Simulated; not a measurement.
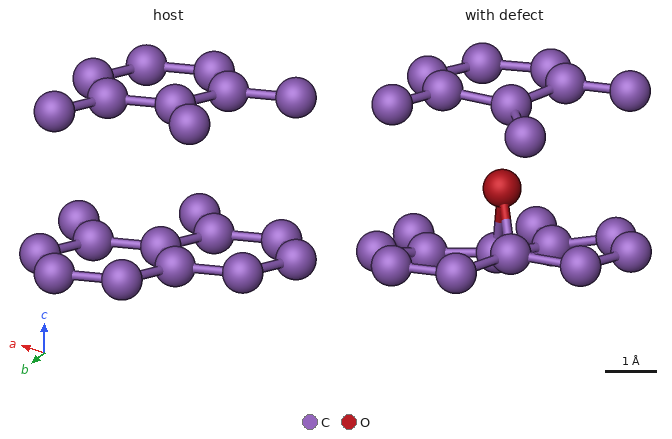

Left: perfect C. Right: the same region with one point defect, after relaxing the atoms in a supercell of 18 sites. The picture is a ball-and-stick view of the atoms within 3.3 Å of one point, seen from a free direction.

These are results of DFT PBE+D3(BJ), scalar-relativistic, plane waves, PAW, not measurements. Set-up: plane-wave cutoff 420 eV; k-point mesh 1 × 1 × 1; occupations gaussian; smearing width 0.01 eV; no spin polarisation. The cell is small and the k-mesh coarse, so the numbers are rough. The axes drawn are those of the host's conventional cell.

Question: What kind of defect was made?

Answer: An extra oxygen atom is put between the host's atoms (an interstitial).

The charge state of the cell is 0.

Question: How does the lattice respond?

Answer: The O atom starts at a place that has, in the undisturbed host, about 7 C at 1.90 to 2.21 Å around it and ends with 2 C at 1.41 to 1.60 Å. Of the host's atoms, a carbon atom moves furthest from its site, by 0.28 Å. The O atom itself moves about 0.71 Å from where it was put, the exact value depending on how a shift of the host is counted. Relaxing the atoms from the host's sites lowers the energy by 3.04 eV. At a tolerance of 0.02 Å the relaxed supercell has space group Cm.

Wall-clock times, where recorded: PBE+D3(BJ) single point (18 atoms), 0.34 s; PBE+D3(BJ) relaxation (19 atoms), 6.5 s. They ran on 4 threads of Arm Neoverse V2. Launch command: `dft run input.yaml --threads 4 --pin off --max-ram 8192MiB --backend cpu --events-out ev --progress --plain --runs-dir out`. Each time covers all that its run computed. The machines were shared, and the program was a development build.
